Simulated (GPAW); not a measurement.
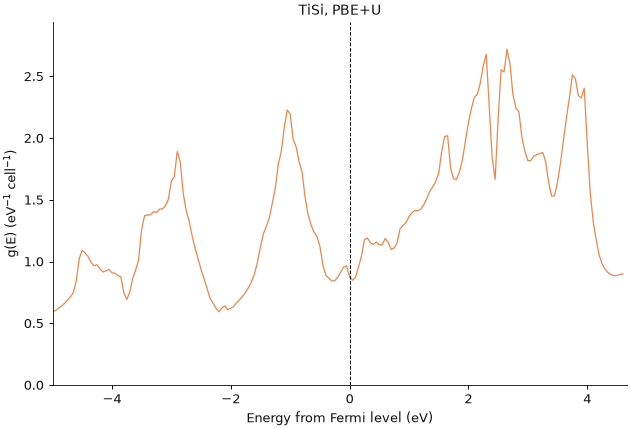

Density of states. Energies are counted from the Fermi level.

The material is TiSi, space group Cmmm (No. 65), 2 atoms in the primitive cell, volume scaled by a factor 0.96; a = 2.75 Å, b = 2.75 Å, c = 3.75 Å, α = 90.00°, β = 90.00°, γ = 98.76°.

Computed with GPAW: PBE, Ti d U = 3 eV, GPAW PAW data sets (gpaw-data 1.2.1), no spin polarisation, no spin-orbit coupling, 10×10×7 k mesh in the self-consistent step, 600 eV cutoff, tetrahedron occupations.

Question: What is the density of states at the Fermi level?

Answer: It is a metal. The density of states at the Fermi level is about 0.92 per eV and cell (mean within 0.25 eV), or 0.46 per atom.

The density of states was taken on a 15×15×10 mesh. The cell is at 11 GPa in this functional. The cell comes from a database of computed structures, and whether it is the stable form of this composition wasn't checked.

The GPAW run behind this (2 atoms in its input) took 4.1 min on one thread of Intel Xeon Platinum 8259CL (Skylake/Cascade Lake). The host was shared with other jobs.
